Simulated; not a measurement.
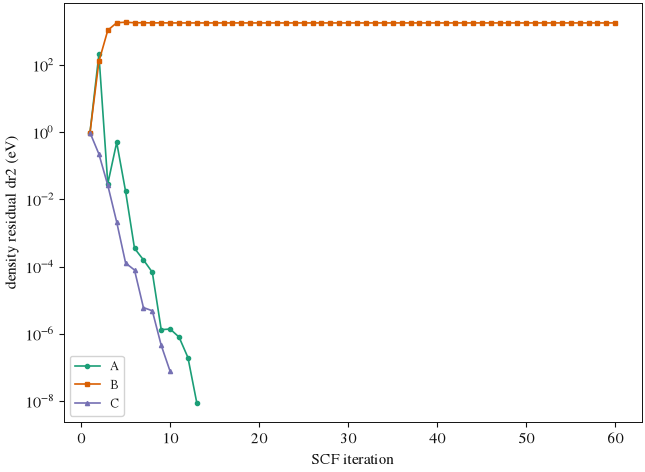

The same cell was run with different SCF settings; each curve is one run.
Mn3O4 (I4_1/amd, 14 atoms in the cell); DFT, PBE, PAW, plane waves, scalar-relativistic; cutoff 420 eV, 3×3×4 k-mesh, Gaussian smearing of 0.1 eV, no spin polarisation.
All start from atomic densities corrected by a trained network.

Question: Match the curves to the settings.
1. Broyden, beta 0.7, preconditioner local_kerker
2. linear mixing, beta 0.2, no preconditioner
3. default SCF settings

Answer: A is 1 (Broyden, beta 0.7, preconditioner local_kerker): it converged in 13 iterations.
B is 2 (linear mixing, beta 0.2, no preconditioner): it stopped unconverged after 60 (the residual grew by about 3 orders of magnitude and ended in a two-step oscillation of the energy, not drawn).
C is 3 (default SCF settings): it converged in 10 iterations.

Cost: 3 timed runs behind this (inputs of 14 atoms; 1 unconverged or failed) lasted 6 to 65 s of wall time each, on 2 threads of Arm Neoverse V2. The hosts were shared with other jobs. The program was a development build.
